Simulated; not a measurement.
System: Sr₃Zr₂O₇, space group I4/mmm (No. 139), 12 atoms in the cell.

```cif
data_structure
_symmetry_space_group_name_H-M 'I4/mmm'
_symmetry_Int_Tables_number 139
_cell_length_a 4.1383
_cell_length_b 4.1383
_cell_length_c 20.9568
_cell_angle_alpha 90.000
_cell_angle_beta 90.000
_cell_angle_gamma 90.000
_cell_volume 358.91
loop_
_atom_site_label
_atom_site_type_symbol
_atom_site_symmetry_multiplicity
_atom_site_Wyckoff_symbol
_atom_site_fract_x
_atom_site_fract_y
_atom_site_fract_z
_atom_site_occupancy
Sr1 Sr 2 b 0.50000 0.50000 0.00000 1
Sr2 Sr 4 e 0.50000 0.50000 0.18632 1
Zr1 Zr 4 e 0.50000 0.50000 0.39991 1
O1 O 8 g 0.50000 0.00000 0.40177 1
O2 O 4 e 0.50000 0.50000 0.30067 1
O3 O 2 a 0.00000 0.00000 0.00000 1
```

Method: DFT, PBE with spin-orbit coupling, plane waves, PAW, 8×8×8 k mesh, 420 eV cutoff.

Predict the main features of the density of states.

There is a gap; over the k points computed it is 3.26 eV (indirect; the smallest direct gap is 3.43 eV). The upper group of valence states starts about 4.1 eV under the valence-band top (which lies at −1.6 eV on this axis), with a gap beneath it; it holds about 42 electrons a cell.

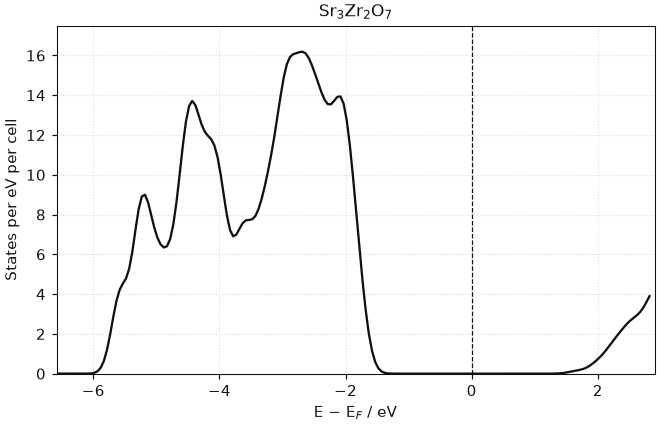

Density of states. Energies are counted from the Fermi level, put mid-gap where there is a gap. The curve is built from the levels of the k mesh with Gaussians 0.3 eV wide, which also blur the band edges.

Timing: the run behind this (12 atoms in its input) took 22 s on one NVIDIA H100 GPU, with 2 threads of AMD EPYC 7R13 (Zen 3). The host was shared with other jobs. The program was a development build.
